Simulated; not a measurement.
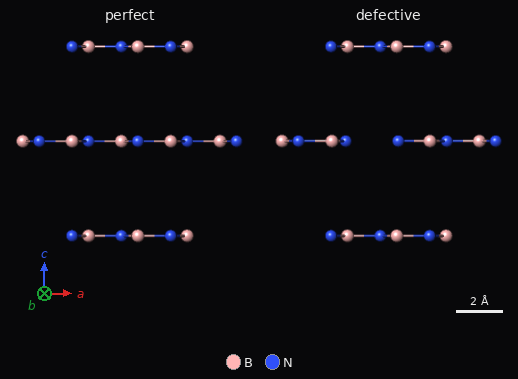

Left: perfect BN. Right: the same region with one point defect, after relaxing the atoms in a supercell of 36 sites. Style: ball-and-stick. Shown: the atoms within 5.4 Å of one point, in a slice 4.2 Å thick across the line of sight, along the b axis.

All numbers below come from an electronic-structure code, DFT PBE, scalar-relativistic, plane waves, PAW. Settings: plane-wave cutoff 420 eV; k-point mesh 2 × 2 × 2; occupations gaussian; smearing width 0.01 eV; collinear spin. The cell is small and the k-mesh coarse, so the numbers are rough. A uniform background neutralises the charged cell. The axes drawn are those of the host's conventional cell.

Q: What kind of defect was made?

A: A boron atom is taken out (a vacancy).

The charge state of the cell is +1.

Q: How does the lattice respond?

A: Around the empty B site the host had 3 N at 1.45 Å; after relaxation the nearest atoms are 3 N at 1.53 to 1.55 Å. Of the host's atoms, a nitrogen atom moves furthest from its site, by 0.10 Å.

Limits of the set-up: layers or molecules are held without a dispersion correction, so any spacing between them is unreliable.

Wall-clock times, where recorded: PBE single point (36 atoms), 3 s on 4 threads of AMD EPYC 7R43 (Zen 3); PBE relaxation (35 atoms), 2.2 min on 4 threads of Arm Neoverse V1. The times give a sense of scale, and aren't a controlled comparison. The machines were shared with other jobs. The program was a development build.
